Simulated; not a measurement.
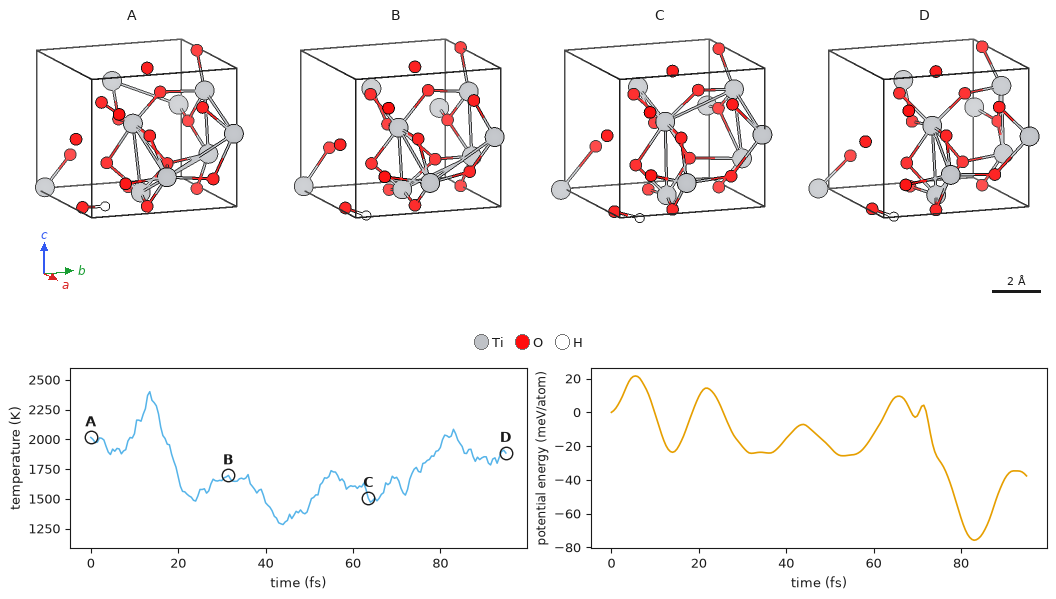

A Born-Oppenheimer molecular dynamics run of TiO2 with an interstitial H (25 atoms in the cell), 95 fs long. It starts from the last geometry of an earlier run, with fresh velocities. Frames (A at 0 fs, B at 32 fs, C at 64 fs, D at 95 fs) and the history of the run. The picture is a ball-and-stick view of the simulation cell, seen slightly off an axis. Bonds to atoms that aren't drawn are left out.

Computed with DFT PBE, scalar-relativistic, plane waves, PAW. Run with plane-wave cutoff 420 eV; k-point mesh 2 × 2 × 2; Fermi-Dirac smearing 0.02 eV; spin collinear; low-accuracy preset; Langevin thermostat (NVT); set temperature 2100 K; time step 0.5 fs; friction 0.005 per fs.

Question: What happens in this trajectory?

Answer: In the second half of the run the atoms are, in the root-mean-square, this far from where they began (common drift taken out): H 0.49 Å, O 0.43 Å, Ti 0.38 Å. The run lasts only 95 fs, too short to tell vibration from diffusion. Bond changes: one H–O bond forms at about 67 fs; one H–O bond breaks at about 88 fs. The mean temperature in the second half is 1716 K (standard deviation 175 K). The potential energy still changes at the end, so equilibrium isn't shown. The potential energy in the second half lies on average 28.1 meV per atom below the first frame.

Limits of the set-up: the k-point mesh may be coarse for a cell with partly filled bands; the program's low-accuracy preset was used; the periodic images lie only 5.9 Å apart, so the values are limited by the cell's size.

Cost: 33 min on 4 threads of Arm Neoverse V2, with other jobs on the host, peak memory 1.9 GiB.

PAW datasets: the set soft_1.
